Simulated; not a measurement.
# GaSe: convergence and cost

This session on GaSe sets out to make a base run at the listed cell, then test the occupation rule and width.

Program: an electronic-structure code. Level of theory: DFT PBE, scalar-relativistic, plane waves, PAW. These are calculated values, not measurements.

1 further run of the same task is left out (it didn't finish).

### Step 1. The system as given

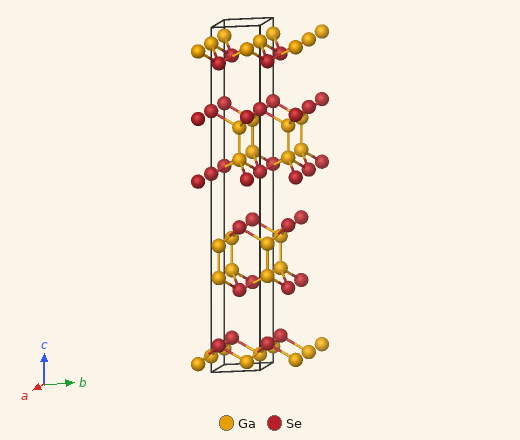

The starting structure, seen slightly off an axis (gallium amber, selenium red). 2×2×1 cells are drawn. The cell drawn here is the conventional one.

As a file:

```
CELL_PARAMETERS angstrom
1.88709 1.08951 8.70470
-1.88709 1.08951 8.70470
0.00000 -2.17902 8.70470
ATOMIC_POSITIONS crystal
Ga 0.95319 0.95319 0.95319
Ga 0.04646 0.04646 0.04646
Se 0.24233 0.24233 0.24233
Se 0.42403 0.42403 0.42403
```

The structure comes from the Materials Project (structure only); it is used as listed.

### Step 2. Quick check of gap, pressure and forces

File input.yaml:

```yaml
crystal:
  lattice:
    - [1.8870902652, 1.0895120726, 8.7046986292]
    - [-1.8870902652, 1.0895120726, 8.7046986292]
    - [0.0, -2.1790241452, 8.7046986292]
  atoms:
    - { symbol: Ga, position: [0.95318656, 0.95318656, 0.95318656] }
    - { symbol: Ga, position: [0.04646048, 0.04646048, 0.04646048] }
    - { symbol: Se, position: [0.24232763, 0.24232763, 0.24232763] }
    - { symbol: Se, position: [0.42402533, 0.42402533, 0.42402533] }
basis:
  ecutwfc: 420
kpoints:
  mp_grid: { grid: [6, 6, 6] }
hamiltonian:
  xc: pbe
scf:
  occupations: { method: gaussian, width: 0.1 }
output:
  forces: true
  stress: true
  eigenvalues: true
```

What it wrote:

```text
Warning: RAYON_NUM_THREADS=2 ignored (pool sized by the plan → 2); use --threads N
basis.fft_grid_basis auto: the FFT boxes are laid along the combinations [[1, 0, -1], [0, 1, -1], [0, 0, 1]] of the cell's own vectors, 3.774, 3.774 and 8.973 Å long. The dense box has 27×27×60 points. Along the cell's own vectors, as sized, it would have 60×60×60, 4.94 times as many. Of the 6 symmetry operations that the crystal satisfies within crystal.symmetry.tolerance (time reversal apart; of a slab, those that keep its plane) the dense box along the cell's own vectors carries 6, and the one as laid loses 4 of those. basis.fft_grid_basis: typed keeps the cell's own vectors: state it where this run's energies or levels are differenced outside the engine with another run's, or held beside a run that keeps those vectors.
Engine: dft, aarch64-unknown-linux-gnu
Pseudopotentials: kind: paw
Pseudopotential: Ga, paw, valence charge 13, recommended cutoff 420 eV (normal), Ga.paw
Pseudopotential: Se, paw, valence charge 16, recommended cutoff 420 eV (normal), Se.paw
Functional definition: PBE
  parameter kappa = 0.804
  parameter beta = 0.06672455060314922
  exchange = pbe_x(kappa = kappa, mu = beta*pi^2/3)
  correlation = pbe_c(beta = beta)
Crystal: 4 atoms, lattice volume = 107.382 Å³
Basis set: ecut = 420 eV, 2111 PW (Γ), FFT grids on a1−a3, a2−a3, a3, exchange–correlation on 54×54×120 points (8 copies of the dense FFT grid, shifted against one another)
Bands: 35, of which v1, the nominal top of the filled ones, is band 29 counted from 1 (28 counted from 0)
Symmetry: 6 space group operations
Space group: R3m (ITA 160), of the structure as read, at distance tolerance 4.8e-5 Å
k-points: 32 of 216 (time reversal used)
Non-local potential: Ga, projectors of the file, l = 0: 2, l = 1: 2, l = 2: 3, l = 3: 1
Non-local potential: Se, projectors of the file, l = 0: 2, l = 1: 2, l = 2: 3, l = 3: 1
PAW form: soft (Blöchl's): semilocal exchange-correlation on the pseudo side does not see the compensation charge
PAW one-centre angular grid: Ga, 590 points (default); XC on 64 Gauss nodes
PAW one-centre angular grid: Se, 590 points (default); XC on 64 Gauss nodes
Initial density: superposition of atomic densities (neutral atoms: chi_scale 0, normalization atom), corrected by the library's trained network
Initial wavefunctions: pseudopotential atomic-orbital guess
Functional: x = pbe(κ = 0.804, μ = 0.2195149727645171), c = pbe(β = 0.06672455060314922)
SCF iter   1: F=—  HF=-18506.543655 eV  |F-HF|=—  |Δ(HF+E_count)|=         —  Δρ=1.59e-3  dr2=2.10e-3  ethr=1.77e-3  ⟨swp⟩=5.5  Hψ=4229  notcnv=0
preconditioner: auto → Resta (q_TF=auto, 2.462 Å⁻¹)  ε∞=3.3  [insulator: Δε(μ)=1.341 eV  Ē_g=14.583 eV  σ=0.100 eV  W_gap=1.00  n_scr=30 (ndim 8)  ℏωp=22.1 eV  f_vac=0.184  D(μ)=0.00/eV (n_scr^D=0)  ε∞_Penn≈3.3]
SCF iter   2: F=—  HF=-18506.541931 eV  |F-HF|=—  |Δ(HF+E_count)|=   1.72e-3  Δρ=9.51e-4  dr2=7.51e-4  ethr=3.62e-6  ⟨swp⟩=2.0  Hψ=2139  notcnv=0
SCF iter   3: F=—  HF=-18506.541895 eV  |F-HF|=—  |Δ(HF+E_count)|=   3.61e-5  Δρ=3.99e-4  dr2=1.39e-4  ethr=1.29e-6  ⟨swp⟩=2.0  Hψ=1688  notcnv=0
automatic band count: iteration 3 solves 34 bands in place of 35: the levels show a gap, and the empty bands left out lie too high to hold charge; the band table lists the bands solved (type scf.n_extra_bands for more)
SCF iter   4: F=—  HF=-18506.541940 eV  |F-HF|=—  |Δ(HF+E_count)|=   4.57e-5  Δρ=1.32e-4  dr2=1.11e-5  ethr=2.39e-7  ⟨swp⟩=2.0  Hψ=1368  notcnv=0
SCF iter   5: F=—  HF=-18506.541969 eV  |F-HF|=—  |Δ(HF+E_count)|=   2.82e-5  Δρ=5.05e-5  dr2=2.73e-6  ethr=1.92e-8  ⟨swp⟩=2.0  Hψ=2008  notcnv=0
SCF iter   6: F=—  HF=-18506.541971 eV  |F-HF|=—  |Δ(HF+E_count)|=   2.32e-6  Δρ=1.47e-5  dr2=3.57e-7  ethr=4.71e-9  ⟨swp⟩=2.0  Hψ=1688  notcnv=0
SCF iter   7: F=-18506.541971 eV  HF=-18506.541971 eV  |F-HF|=3.74e-8  |Δ(HF+E_count)|=   5.23e-7  Δρ=4.17e-6  dr2=2.01e-8  ethr=1.72e-10  ⟨swp⟩=6.2  Hψ=4850  notcnv=0
SCF 1 converged in 7 iterations: F = -18506.541971 eV  dr2 = 2.01e-8
SCF converged after 7 iterations
Free energy (F): -18506.541971 eV
Harris-Foulkes:  -18506.541971 eV  (|F-HF|=3.74e-8)
Internal energy: -18506.541971 eV  (E = F + TS)
E sigma→0 (E₀):  -18506.541971 eV
Fermi energy:    6.565364 eV
--- Per-component energies (eV) ---
  E_band       = -993.416002
  E_kinetic    = 468.019392
  E_local      = -10436.898051  (includes V_loc(G=0)·N_el)
  E_nonlocal   = -342.372892
  E_hartree    = 5006.653742
  E_xc         = -346.387654
  E_vxc        = -311.915475  (∫ρ·V_xc dr)
  E_paw        = -7799.710563  (= ΣΔE_a)
  E_vpaw       = -383.563157  (= ΣTr[D̂ρ^β])
  E_aug_tail   = -0.001390  (compensation charges beyond the density's cutoff)
  E_ewald      = -5055.844555
  E_smearing   = -0.000000  (= −TS)
  E_closure    = 0.000000  (closes the sum)
  Σ components = -18506.541971   (vs F -18506.541971, Δ=0.00e0)
--- Forces (eV/Å), atoms counted from 1 ---
  atom   1  Ga     0.00000000    -0.00000000     0.06652270
  atom   2  Ga     0.00000000    -0.00000000    -0.05924044
  atom   3  Se     0.00000000     0.00000000    -0.27609659
  atom   4  Se     0.00000000     0.00000000     0.26881462
  max |Σ_I F_I| component: 2.89e-7 eV/Å
--- Stress (GPa, compression-positive) ---
        1.946746       0.000000       0.000000
        0.000000       1.946746      -0.000000
        0.000000      -0.000000       1.868417
  P = ⅓ Tr σ = 1.9206 GPa (19.206 kbar)
--- Band table (eV; the first three rows and the last of 32) ---
  k-point 0: bands = ["-41.4440", "-41.4440", "-41.4412", "-41.4412", "-41.3994", "-41.3994", "-41.3969", "-41.3969", "-41.3836", "-41.3812", "-8.8904", "-8.7626", "-8.7626", "-8.7014", "-8.7014", "-8.6995", "-8.6995", "-8.5497", "-8.5432", "-8.5432", "-7.8816", "-7.5992", "-0.6444", "2.3986", "4.8729", "4.8729", "4.9826", "4.9826", "5.0064", "7.8165", "8.4401", "10.2312", "10.2312", "11.6261"]
  k-point 1: bands = ["-41.4440", "-41.4438", "-41.4412", "-41.4410", "-41.3995", "-41.3994", "-41.3970", "-41.3969", "-41.3835", "-41.3811", "-8.8968", "-8.8205", "-8.7734", "-8.7597", "-8.7047", "-8.6930", "-8.6900", "-8.5806", "-8.5451", "-8.4810", "-7.5739", "-7.3278", "-0.5141", "2.0698", "3.2302", "3.8381", "4.4606", "4.6123", "5.2778", "8.7126", "8.7978", "10.1913", "10.6661", "11.1474"]
  k-point 2: bands = ["-41.4439", "-41.4434", "-41.4411", "-41.4406", "-41.3996", "-41.3994", "-41.3971", "-41.3970", "-41.3833", "-41.3809", "-8.9466", "-8.8617", "-8.8501", "-8.7578", "-8.7145", "-8.6744", "-8.6680", "-8.5916", "-8.5490", "-8.4397", "-6.8921", "-6.7136", "-0.7258", "0.5546", "2.0923", "3.6840", "3.8174", "4.0172", "4.8914", "7.8365", "8.2940", "10.3013", "10.5425", "10.9759"]
  k-point 31: bands = ["-41.4440", "-41.4440", "-41.4412", "-41.4412", "-41.3994", "-41.3994", "-41.3969", "-41.3969", "-41.3836", "-41.3812", "-8.8903", "-8.7626", "-8.7626", "-8.7014", "-8.7014", "-8.6995", "-8.6995", "-8.5521", "-8.5432", "-8.5432", "-7.8369", "-7.6474", "-0.5056", "1.9300", "4.8507", "4.8507", "5.0067", "5.0067", "5.8954", "7.2354", "8.4319", "10.2136", "10.2136", "11.6537"]
```

Wall time 3.8 s (2 threads of an Arm CPU, shared host); peak memory 0.38 GiB.

From the probe: pressure 1.9 GPa, largest force 0.28 eV/Å, gap on this mesh 1.34 eV. The gap decides the next run's mesh: 9×9×9 points and a smearing of 0.02 eV.

### Step 3. The base run, for reference

Edit input.yaml of step 2 so:

```diff
@@ -13,3 +13,3 @@
 kpoints:
-  mp_grid: { grid: [6, 6, 6] }
+  mp_grid: { grid: [9, 9, 9] }
 hamiltonian:
@@ -17,3 +17,3 @@
 scf:
-  occupations: { method: gaussian, width: 0.1 }
+  occupations: { method: gaussian, width: 0.02 }
 output:
@@ -22 +22,2 @@
   eigenvalues: true
+  populations: true
```

What it wrote:

```text
Warning: RAYON_NUM_THREADS=2 ignored (pool sized by the plan → 2); use --threads N
basis.fft_grid_basis auto: the FFT boxes are laid along the combinations [[1, 0, -1], [0, 1, -1], [0, 0, 1]] of the cell's own vectors, 3.774, 3.774 and 8.973 Å long. The dense box has 27×27×60 points. Along the cell's own vectors, as sized, it would have 60×60×60, 4.94 times as many. Of the 6 symmetry operations that the crystal satisfies within crystal.symmetry.tolerance (time reversal apart; of a slab, those that keep its plane) the dense box along the cell's own vectors carries 6, and the one as laid loses 4 of those. basis.fft_grid_basis: typed keeps the cell's own vectors: state it where this run's energies or levels are differenced outside the engine with another run's, or held beside a run that keeps those vectors.
Engine: dft, aarch64-unknown-linux-gnu
Pseudopotentials: kind: paw
Pseudopotential: Ga, paw, valence charge 13, recommended cutoff 420 eV (normal), Ga.paw
Pseudopotential: Se, paw, valence charge 16, recommended cutoff 420 eV (normal), Se.paw
Functional definition: PBE
  parameter kappa = 0.804
  parameter beta = 0.06672455060314922
  exchange = pbe_x(kappa = kappa, mu = beta*pi^2/3)
  correlation = pbe_c(beta = beta)
Crystal: 4 atoms, lattice volume = 107.382 Å³
Basis set: ecut = 420 eV, 2111 PW (Γ), FFT grids on a1−a3, a2−a3, a3, exchange–correlation on 54×54×120 points (8 copies of the dense FFT grid, shifted against one another)
Bands: 35, of which v1, the nominal top of the filled ones, is band 29 counted from 1 (28 counted from 0)
Symmetry: 6 space group operations
Space group: R3m (ITA 160), of the structure as read, at distance tolerance 4.8e-5 Å
k-points: 85 of 729 (time reversal used)
Non-local potential: Ga, projectors of the file, l = 0: 2, l = 1: 2, l = 2: 3, l = 3: 1
Non-local potential: Se, projectors of the file, l = 0: 2, l = 1: 2, l = 2: 3, l = 3: 1
PAW form: soft (Blöchl's): semilocal exchange-correlation on the pseudo side does not see the compensation charge
PAW one-centre angular grid: Ga, 590 points (default); XC on 64 Gauss nodes
PAW one-centre angular grid: Se, 590 points (default); XC on 64 Gauss nodes
Initial density: superposition of atomic densities (neutral atoms: chi_scale 0, normalization atom), corrected by the library's trained network
Initial wavefunctions: pseudopotential atomic-orbital guess
Functional: x = pbe(κ = 0.804, μ = 0.2195149727645171), c = pbe(β = 0.06672455060314922)
SCF iter   1: F=—  HF=-18506.554409 eV  |F-HF|=—  |Δ(HF+E_count)|=         —  Δρ=1.74e-3  dr2=2.55e-3  ethr=1.77e-3  ⟨swp⟩=6.2  Hψ=11347  notcnv=0
preconditioner: auto → Resta (q_TF=auto, 2.462 Å⁻¹)  ε∞=3.3  [insulator: Δε(μ)=1.384 eV  Ē_g=14.587 eV  σ=0.020 eV  W_gap=1.00  n_scr=30 (ndim 8)  ℏωp=22.1 eV  f_vac=0.184  D(μ)=0.00/eV (n_scr^D=0)  ε∞_Penn≈3.3]
SCF iter   2: F=—  HF=-18506.552860 eV  |F-HF|=—  |Δ(HF+E_count)|=   1.55e-3  Δρ=9.95e-4  dr2=8.12e-4  ethr=4.40e-6  ⟨swp⟩=2.1  Hψ=6341  notcnv=0  defer=84
SCF iter   3: F=—  HF=-18506.552831 eV  |F-HF|=—  |Δ(HF+E_count)|=   2.88e-5  Δρ=4.13e-4  dr2=1.47e-4  ethr=1.40e-6  ⟨swp⟩=2.0  Hψ=4695  notcnv=0  defer=84
SCF iter   4: F=—  HF=-18506.552866 eV  |F-HF|=—  |Δ(HF+E_count)|=   3.45e-5  Δρ=1.35e-4  dr2=1.24e-5  ethr=2.53e-7  ⟨swp⟩=2.0  Hψ=4493  notcnv=0  defer=84
SCF iter   5: F=—  HF=-18506.552892 eV  |F-HF|=—  |Δ(HF+E_count)|=   2.66e-5  Δρ=4.82e-5  dr2=2.75e-6  ethr=2.14e-8  ⟨swp⟩=2.0  Hψ=5343  notcnv=0  defer=84
SCF iter   6: F=—  HF=-18506.552894 eV  |F-HF|=—  |Δ(HF+E_count)|=   2.18e-6  Δρ=1.51e-5  dr2=4.33e-7  ethr=4.73e-9  ⟨swp⟩=2.0  Hψ=4493  notcnv=0  defer=84
SCF iter   7: F=-18506.552895 eV  HF=-18506.552895 eV  |F-HF|=2.83e-8  |Δ(HF+E_count)|=   3.97e-7  Δρ=3.73e-6  dr2=1.60e-8  ethr=1.72e-10  ⟨swp⟩=8.9  Hψ=14557  notcnv=0
SCF 1 converged in 7 iterations: F = -18506.552895 eV  dr2 = 1.60e-8
SCF converged after 7 iterations
Free energy (F): -18506.552895 eV
Harris-Foulkes:  -18506.552895 eV  (|F-HF|=2.83e-8)
Internal energy: -18506.552895 eV  (E = F + TS)
E sigma→0 (E₀):  -18506.552895 eV
Fermi energy:    6.568342 eV
--- Per-component energies (eV) ---
  E_band       = -993.604814
  E_kinetic    = 467.953722
  E_local      = -10436.680410  (includes V_loc(G=0)·N_el)
  E_nonlocal   = -342.371807
  E_hartree    = 5006.464834
  E_xc         = -346.377212
  E_vxc        = -311.900607  (∫ρ·V_xc dr)
  E_paw        = -7799.696076  (= ΣΔE_a)
  E_vpaw       = -383.540774  (= ΣTr[D̂ρ^β])
  E_aug_tail   = -0.001390  (compensation charges beyond the density's cutoff)
  E_ewald      = -5055.844555
  E_smearing   = -0.000000  (= −TS)
  E_closure    = -0.000000  (closes the sum)
  Σ components = -18506.552895   (vs F -18506.552895, Δ=0.00e0)
--- Forces (eV/Å), atoms counted from 1 ---
  atom   1  Ga     0.00000000    -0.00000000     0.06941063
  atom   2  Ga     0.00000000    -0.00000000    -0.06214083
  atom   3  Se     0.00000000     0.00000000    -0.27976730
  atom   4  Se     0.00000000     0.00000000     0.27249817
  max |Σ_I F_I| component: 6.65e-7 eV/Å
--- Stress (GPa, compression-positive) ---
        1.879388       0.000000      -0.000000
        0.000000       1.879388      -0.000000
        0.000000      -0.000000       1.889739
  P = ⅓ Tr σ = 1.8828 GPa (18.828 kbar)
--- Band table (eV; the first three rows and the last of 85) ---
  k-point 0: bands = ["-41.4523", "-41.4523", "-41.4495", "-41.4495", "-41.4064", "-41.4064", "-41.4040", "-41.4040", "-41.3902", "-41.3878", "-8.8893", "-8.7618", "-8.7618", "-8.7009", "-8.7009", "-8.6988", "-8.6988", "-8.5489", "-8.5422", "-8.5422", "-7.8850", "-7.6025", "-0.6452", "2.3966", "4.8694", "4.8694", "4.9790", "4.9790", "5.0048", "7.8147", "8.4389", "10.2307", "10.2307", "11.6250", "11.6250"]
  k-point 1: bands = ["-41.4523", "-41.4522", "-41.4495", "-41.4494", "-41.4065", "-41.4064", "-41.4040", "-41.4040", "-41.3901", "-41.3878", "-8.8910", "-8.7939", "-8.7602", "-8.7389", "-8.7013", "-8.6966", "-8.6949", "-8.5733", "-8.5431", "-8.5001", "-7.7410", "-7.4771", "-0.5764", "2.2955", "3.8949", "4.2618", "4.6658", "4.7976", "5.2333", "8.4517", "9.0161", "9.8236", "10.4615", "11.3095", "11.9952"]
  k-point 2: bands = ["-41.4523", "-41.4520", "-41.4495", "-41.4492", "-41.4065", "-41.4065", "-41.4041", "-41.4040", "-41.3900", "-41.3877", "-8.9080", "-8.8383", "-8.8071", "-8.7577", "-8.7071", "-8.6868", "-8.6823", "-8.5843", "-8.5453", "-8.4629", "-7.3701", "-7.1443", "-0.4831", "1.6379", "2.6373", "3.6313", "4.2270", "4.3975", "5.2573", "8.3539", "8.7205", "10.5371", "10.8369", "11.0123", "12.5077"]
  k-point 84: bands = ["-41.4523", "-41.4522", "-41.4495", "-41.4494", "-41.4065", "-41.4064", "-41.4040", "-41.4040", "-41.3901", "-41.3878", "-8.8906", "-8.7930", "-8.7602", "-8.7402", "-8.7013", "-8.6966", "-8.6949", "-8.5744", "-8.5431", "-8.5004", "-7.6988", "-7.5233", "-0.4560", "1.9457", "4.0118", "4.0751", "4.6428", "4.8230", "5.8761", "8.0489", "9.0279", "9.9353", "10.4407", "11.1701", "12.0237"]
--- Löwdin populations: 4 sites ---
  site symbol       q [e]
     0     Ga     12.9056
     1     Ga     12.9061
     2     Se     16.0305
     3     Se     16.0317
  spilling = 0.002173 (of n_electrons = 58.000000)
```

Wall time 13 s (2 threads of an Arm CPU, shared host); peak memory 0.5 GiB.

Per atom:

| atom | Löwdin electrons |
| --- | --- |
| Ga1 | 12.91 |
| Ga2 | 12.91 |
| Se3 | 16.03 |
| Se4 | 16.03 |

Result: -4626.6382 eV/atom at zero smearing, pressure 1.88 GPa, largest force 0.280 eV/Å and a gap of 1.38 eV on the mesh.

[end of part 1 of 4]
